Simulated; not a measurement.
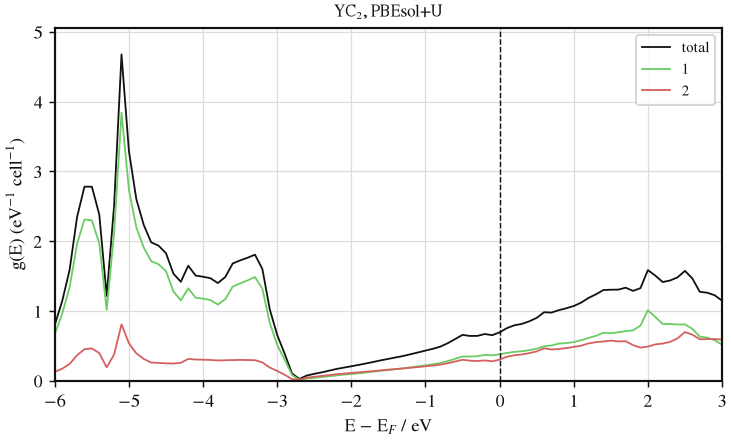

Density of states. Energies are counted from the Fermi level. The partial curves are projected on Löwdin-orthogonalised atomic shells.

Structure: YC₂, space group I4/mmm (No. 139), 3 atoms in the primitive cell; a = 3.677 Å, c = 6.188 Å (tetragonal axes).

Method: PBEsol, Y d U = 4 eV, built-in PAW, no spin polarisation, no spin-orbit coupling, 10×10×10 k mesh in the self-consistent step, 420 eV cutoff, Fermi-Dirac smearing of 0.05 eV.

Q: The numbered curves are projections. Which is which? The candidates: C, Y.

A: 1 is C; 2 is Y.

Q: Metal or insulator, and how many states lie at the Fermi level?

A: It is a metal. The density of states at the Fermi level is about 0.71 per eV and cell (mean within 0.25 eV), or 0.24 per atom.

The density of states comes from the program's own step for it, whose mesh and broadening can differ from those of the self-consistent step. U without spin polarisation on a metal has little footing. The U is typed as a test and isn't derived for this compound. The PAW data sets were made with another functional. The k mesh is thin for a metal, so its Fermi level is uncertain.

Time and hardware: the run behind this (3 atoms in its input) took 6.7 s of wall time on 2 threads of Arm Neoverse V2, with a peak memory of 0.5 GiB. Command: `dft run input.yaml --threads 2 --pin off --max-ram 5632MiB --backend cpu --events-out ev --progress --plain --runs-dir out`. The host was shared, so the time is rough. The program was a development build.
